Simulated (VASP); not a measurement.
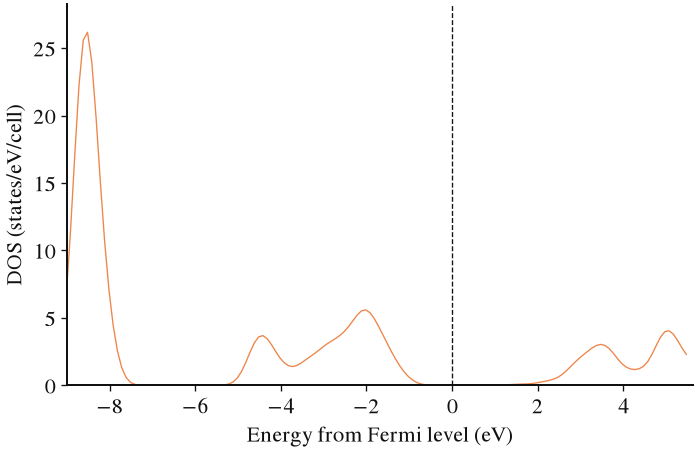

Density of states. Energies are counted from the Fermi level, put mid-gap where there is a gap. The DOS curve is built from the levels of the k mesh with Gaussians 0.55 eV wide, which also blur the band edges; ripples of that width can come from the mesh.

System: wurtzite CdSe, space group P6_3mc, 4 atoms in the cell; a = 4.310 Å, c = 7.035 Å (hexagonal axes).

Computed with VASP 6.6.1: TB-mBJ, VASP PAW PBE potentials, release 64 (Cd, Se), no spin polarisation, no spin-orbit coupling, 9×9×4 k mesh, 520 eV cutoff, Gaussian smearing of 0.03 eV.

Question: Metal or insulator, going by the density of states?

Answer: There is a gap; over the k points computed it is 2.00 eV (direct to within 0.02 eV).

Question: Where is the tallest peak of the filled states in the window?

Answer: Within the window shown, the tallest peak of the filled states lies 7.5 eV under the valence-band top, at about 26 states per eV and cell.

The PAW data sets were made with another functional. Spin-orbit coupling is left out, which matters for Se. This is a model potential built to give gaps, with no total energy. The cell was derived from a database entry in an earlier step, so it needn't be the measured one.

Cost: the TB-mBJ band structure behind this (4 atoms in its input) took 5 min of wall time on 2 MPI ranks of Intel Xeon Platinum 8559C (Emerald Rapids). Launch command: `mpirun -np 2 vasp_std > vasp.out`. The host was shared with other jobs.
